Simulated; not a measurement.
System: SiNi, space group Pmmn (No. 59).

Starting cell:
```
CELL_PARAMETERS angstrom
3.04305 0.00000 0.00000
0.00000 3.26993 0.00000
0.00000 0.00000 4.71339
ATOMIC_POSITIONS crystal
Si 0.50000 0.50000 0.84317
Si 0.00000 0.00000 0.15683
Ni 0.50000 0.50000 0.34211
Ni 0.00000 0.00000 0.65789
```

Calculation: mode Grüneisen parameters, minus d ln(frequency) over d ln(volume), from cells at 0.98 and 1.02 times the rest volume with shape and atoms relaxed, modes matched by rank; plane waves with PAW datasets, Γ-centred k mesh. Level: PBE, no spin polarisation.

wave cutoff 420 eV; k mesh 14×12×10; occupations Fermi–Dirac; smearing width 0.15 eV; phonon method linear response; q mesh 1×1×1.

Predict the mode Grüneisen parameters against frequency.

They run from 1.24 to 2.90; none is negative, so every mode shown stiffens under compression.

```
     at  frequency (cm⁻¹)     γ
(0 0 0)             174.4  1.41
(0 0 0)             185.9  1.94
(0 0 0)             239.8  1.94
(0 0 0)             242.4  1.48
(0 0 0)             255.6  2.54
(0 0 0)             270.5  2.00
(0 0 0)             306.0  2.90
(0 0 0)             368.1  1.24
(0 0 0)             399.8  1.29
```

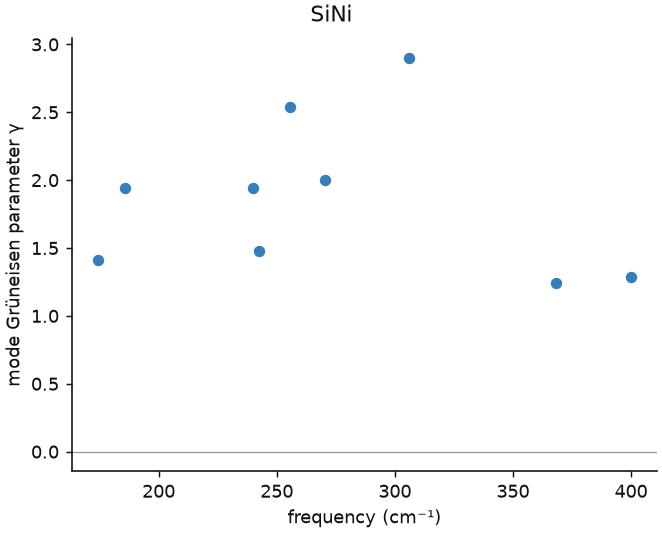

Caveats: metal sensitive to the k mesh; no spin polarisation, a magnetic state may lie lower.

Wall times: PBE cell relaxation (4 atoms), 73 s; PBE fixed-volume relaxation (2 runs, 4 atoms), 72 to 79 s each; PBE phonon run (3 runs), 2.2 to 2.3 min each. They ran on 2 threads of Arm Neoverse V1. This isn't a like-for-like benchmark. The hosts were shared, so the times are rough. The program was a development build.
